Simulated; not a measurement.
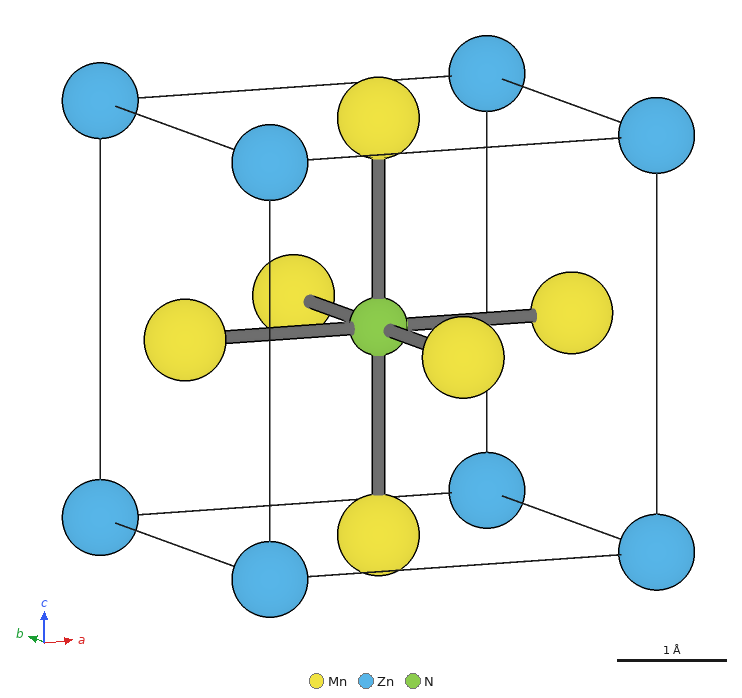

Crystal structure, ball-and-stick style, seen slightly off an axis. The outline marks the simulation cell.

Here is the input:
```yaml
crystal:
  lattice:
    - [3.8837451, 0.0, 0.0]
    - [0.0, 3.8837451, 0.0]
    - [0.0, 0.0, 3.8837451]
  atoms:
    - { symbol: Mn, position: [0.0, 0.5, 0.5], spin: 3.22 }
    - { symbol: Mn, position: [0.5, 0.0, 0.5], spin: 3.22 }
    - { symbol: Mn, position: [0.5, 0.5, 0.0], spin: 3.22 }
    - { symbol: Zn, position: [0.0, 0.0, 0.0], spin: -0.23 }
    - { symbol: "N", position: [0.5, 0.5, 0.5] }
kpoints:
  mp_grid: { grid: [5, 5, 5], shift: [0, 0, 0] }
magnetization:
  spin_polarized: true
scf:
  occupations: { method: fermi_dirac }
hamiltonian:
  pseudopotentials: { kind: paw }
  xc: hse06
basis:
  ecutwfc: 420
  fft_grid_basis: typed
output:
  forces: true
  stress: true
  eigenvalues: true
  bader: true
  populations: true
  elf: true
  write_potential: true
  volumetric_format: npy
  dos:
    e_range: [-12, 8]
    de: 0.05
    projected: { site_lists: { Mn: [Mn], "N": ["N"], Zn: [Zn] } }
```

Electronic-structure method: DFT, PAW plane waves, HSE06. Parameters: a 420 eV plane-wave basis, a 5×5×5 sampling of the Brillouin zone, Fermi-Dirac smearing of 0.1 eV, collinear spins. The state is ferromagnetic. The pressure of the cell is 15 GPa.

> What are the atomic charges by Bader's partition?

Mn +0.73 e; Zn -0.45 e; N -1.73 e.

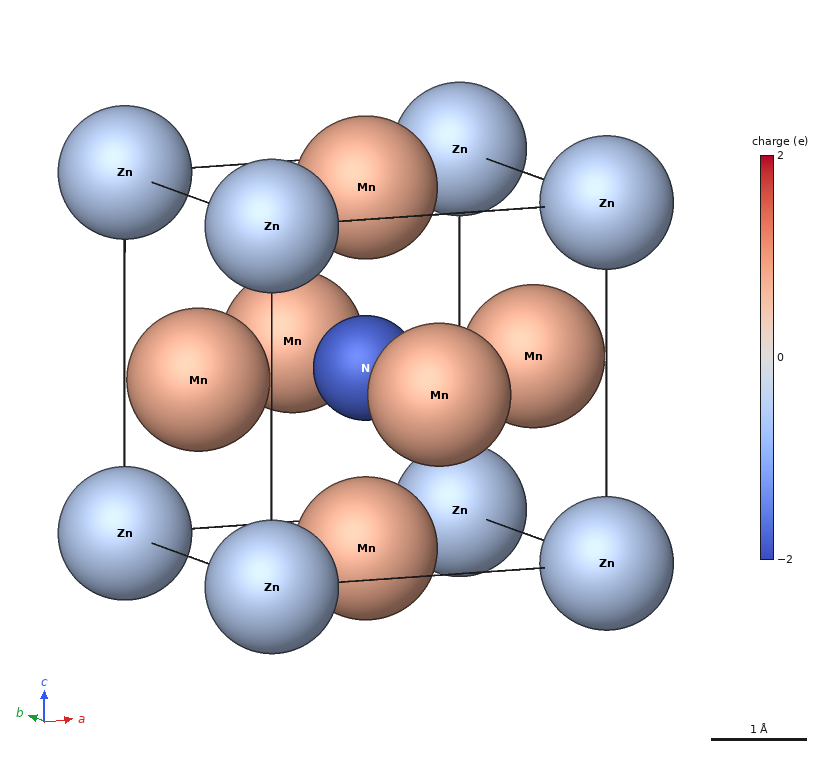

The atoms coloured by those charges.

The structure is a structure as deposited in the Crystallography Open Database, scaled to 98.6 % of the listed volume; no relaxation was done. A calculation with the program used it as input.

At this level of theory the cell isn't at rest (compressed, at 15 GPa), so its distances can differ from those at equilibrium, the more so the softer the solid, and its magnetic state may change on relaxation.

The run behind this (5 atoms in its input) took 84 s on 2 threads (processor not recorded). The program was a development build.
